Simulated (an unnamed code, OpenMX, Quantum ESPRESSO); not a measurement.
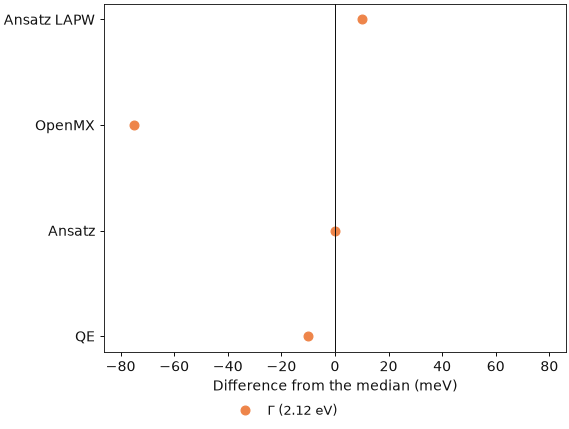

Direct gap at Γ, for Br, space group Cmce (No. 64), 4 atoms in the primitive cell, volume scaled by a factor 0.94; a = 4.00 Å, b = 4.00 Å, c = 8.52 Å, α = 90.00°, β = 90.00°, γ = 69.26°. Four runs by three programs used PBE (no spin polarisation, no spin-orbit coupling) on the same cell and 7×7×3 k mesh. The plot shows each result less the median of the plane-wave and all-electron runs, which the legend gives. The cell is at 4 GPa in the unnamed code.

> How well do the programs agree?

The plane-wave and all-electron programs (unnamed code, unnamed-code LAPW and Quantum ESPRESSO) agree within 21 meV at this point. OpenMX departs by −75 meV (at Γ).

```csv
program,kind,valence electrons,Γ (eV)
Quantum ESPRESSO,plane waves,28,2.111
unnamed code,plane waves,28,2.121
OpenMX,local basis,28,2.046
unnamed-code LAPW,all-electron,–,2.131
```

Settings. SSSP 1.3 efficiency PBE, 748 eV cutoff, Fermi-Dirac smearing of 0.05 eV (Quantum ESPRESSO). Unnamed-code PAW, 420 eV cutoff, Fermi-Dirac smearing of 0.05 eV (unnamed code). OpenMX 2013 PBE set, Br7.0-s3p2d2, fixed grid of 40 × 40 × 90 points, Fermi-Dirac smearing of 0.05 eV (OpenMX 3.8.5). all-electron LAPW, Fermi-Dirac smearing of 0.05 eV (unnamed code).

Spin-orbit coupling is left out, which matters for Br. LDA, GGA and most meta-GGA functionals understate gaps. OpenMX: the basis of atomic orbitals isn't converged, which shifts gaps and empty levels.

Wall-clock times with 4 atoms in the input: PBE single point in the unnamed code (2 runs), 3.1 to 29 s each on 1 to 2 threads. They ran on various Arm Neoverse and Intel Xeon processors. Each time covers all that its run computed. The hosts were shared, so the times are rough. The unnamed code was a development build. The version of Quantum ESPRESSO was 7.5.
